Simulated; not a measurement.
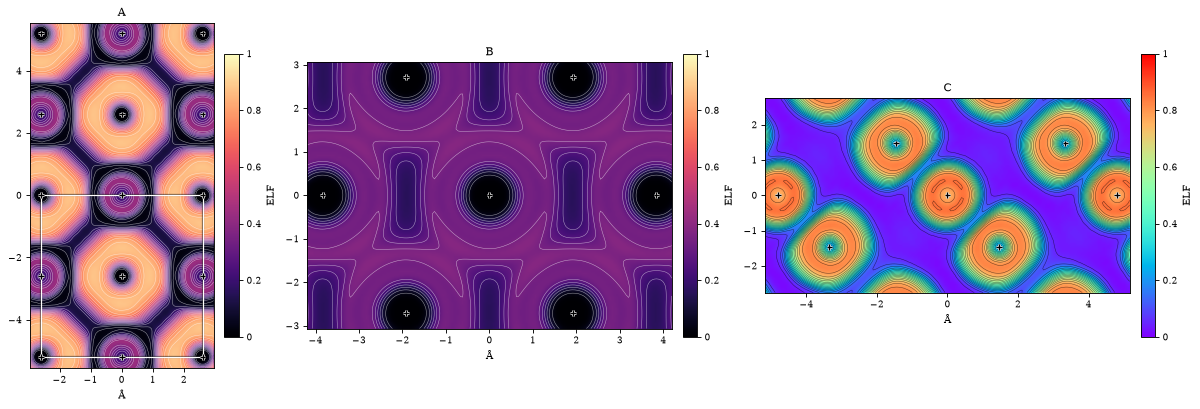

The electron localisation function of 3 systems, each on a plane through atoms (crosses mark nuclei in the plane).

Computed with an electronic-structure code, Kohn-Sham DFT of a periodic cell, PBE, built-in PAW.

System 1: MgS, the (001) plane of the conventional cell. Space group Fm-3m.

```
CELL_PARAMETERS angstrom
5.20330 0.00000 0.00000
0.00000 5.20330 0.00000
0.00000 0.00000 5.20330
ATOMIC_POSITIONS crystal
S 0.50000 0.00000 0.00000
S 0.00000 0.50000 0.00000
S 0.00000 0.00000 0.50000
S 0.50000 0.50000 0.50000
Mg 0.00000 0.00000 0.00000
Mg 0.50000 0.50000 0.00000
Mg 0.50000 0.00000 0.50000
Mg 0.00000 0.50000 0.50000
```

System 2: Sn, the (011̄) plane of the conventional cell. Space group Im-3m; a cell that goes back to a database of computed crystals (as listed there, or changed since), not necessarily the ambient phase.

```
Sn
1.0
     3.83917    0.00000    0.00000
     0.00000    3.83917    0.00000
     0.00000    0.00000    3.83917
Sn
2
Cartesian
  0.0000 0.0000 0.0000
  1.9196 1.9196 1.9196
```

System 3: HfO2, the (001) plane of the conventional cell. Space group P4₂/mnm; a cell that goes back to a database of computed crystals (as listed there, or changed since), not necessarily the ambient phase; computed pressure about 9 GPa in this cell.

```
CELL_PARAMETERS angstrom
4.81353 0.00000 0.00000
0.00000 4.81353 0.00000
0.00000 0.00000 3.20542
ATOMIC_POSITIONS crystal
Hf 0.50000 0.50000 0.50000
Hf 0.00000 0.00000 0.00000
O 0.80504 0.19496 0.50000
O 0.69496 0.69496 0.00000
O 0.30504 0.30504 0.00000
O 0.19496 0.80504 0.50000
```

> Match each panel to its system.

Panel A is system 1, MgS: the plane holds S and Mg. Mg–S (2.60 Å): the ELF peaks at about 0.90 in the valence shell of S, 0.9 Å from its nucleus, and falls to about 0.05 next to Mg; a largely ionic contact. Panel B is system 2, Sn: the plane holds Sn. Sn–Sn (3.32 Å): the ELF is about 0.35 at the midpoint. Panel C is system 3, HfO2: the plane holds Hf and O. Hf–O (2.08 Å): the ELF peaks at about 0.85 in the valence shell of O, 0.6 Å from its nucleus, and drops to about 0.20 between the two atoms: no localised pair shows between them.

Wall-clock times: PBE band structure, 0.87 s; PBE single point (2 runs, 2 to 6 atoms), 0.67 to 2 s each. They ran on 2 threads of AMD EPYC 9R45 (Zen 5) or Intel Xeon Platinum 8488C (Sapphire Rapids). Launch command: `dft run input.yaml --threads 2 --pin off --max-ram 5632MiB --backend cpu --events-out ev --progress --plain --runs-dir out`. Each time covers all that its run computed. The hosts were shared, so the times are rough. The program was a development build.
